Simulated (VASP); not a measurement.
**H4C: density, localisation and related maps**

```
CELL_PARAMETERS angstrom
4.95785 0.00000 0.00000
0.00000 4.95785 0.00000
0.00000 0.00000 4.95785
ATOMIC_POSITIONS crystal
H 0.37316 0.37316 0.62684
H 0.87316 0.87316 0.12684
H 0.62684 0.37316 0.37316
H 0.12684 0.87316 0.87316
H 0.37316 0.62684 0.37316
H 0.87316 0.12684 0.87316
H 0.12684 0.12684 0.12684
H 0.62684 0.62684 0.62684
C 0.00000 0.00000 0.00000
C 0.50000 0.50000 0.50000
```

Space group I-43m; a cell that goes back to a database of computed crystals (as listed there, or changed since), not necessarily the ambient phase; not relaxed (largest force 0.3 eV/Å).

Level of theory: Kohn-Sham DFT of a periodic cell, PBEsol, VASP PAW PBE potentials, recommended (VASP).

The density is the valence pseudo-density of a PAW calculation; it isn't the true density close to the nuclei.

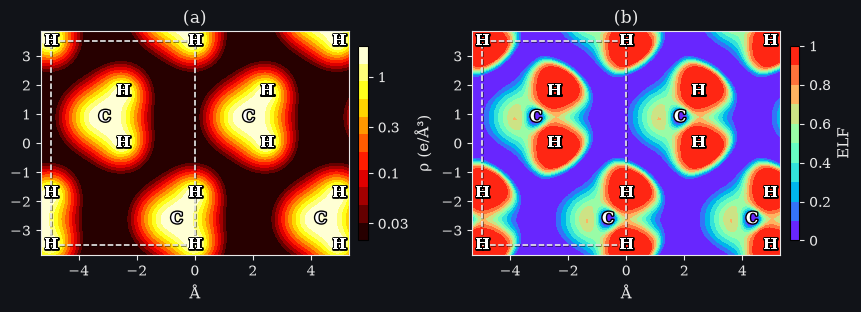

Figure 1. (a) valence electron density; (b) electron localisation function on the (11̄0) plane of the conventional cell.

### What do the fields say about this system?

Atoms in the plane: H and C. C–H (1.09 Å): the density is about 1.9 e/Å³ at the midpoint; the ELF climbs to about 1 towards the hydrogen, as it does in any bond to H; a covalent bond by its length. Between the atoms the lowest density in this plane is 0.003 e/Å³.

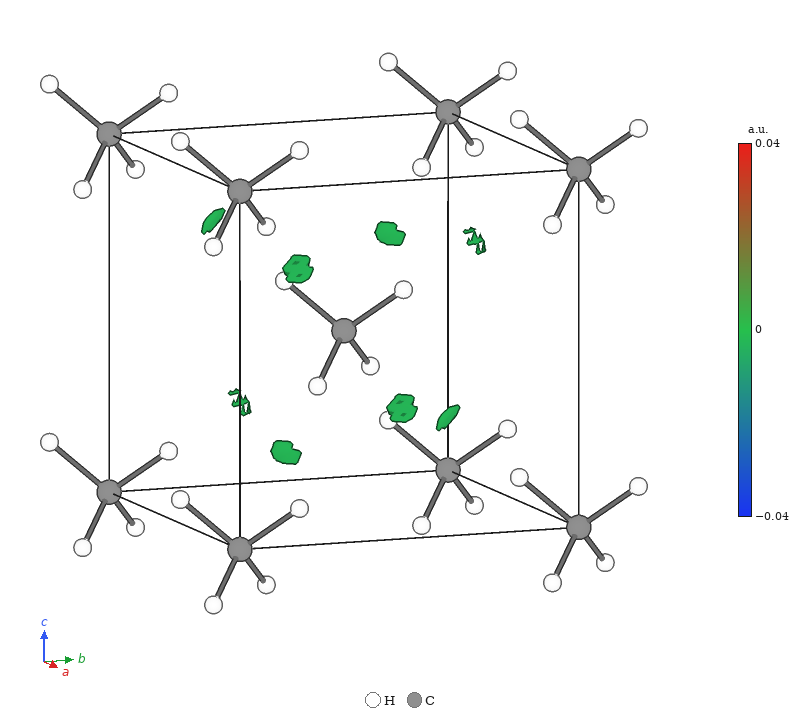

Figure 2. Non-covalent interaction (NCI) plot: the surface where the reduced density gradient is 0.5, for densities under 0.05 a.u., coloured by sign(λ₂)ρ; seen slightly off an axis.

### Which non-covalent interactions does the plot reveal?

Between H on one side and C on the other: a weak contact (green) (×8).

### Does the calculation make it a metal, or give it a gap?

It is gapped, with a Kohn–Sham gap of 7.7 eV on the k-point mesh, an upper bound to the gap of this method.

Timing: the PBEsol single point behind this (5 atoms in its input) took 7.7 s on one MPI rank of Intel Xeon 6975P-C (Granite Rapids). Launch command: `mpirun -np 1 vasp_std > vasp.out`. The host was shared, so the time is rough.
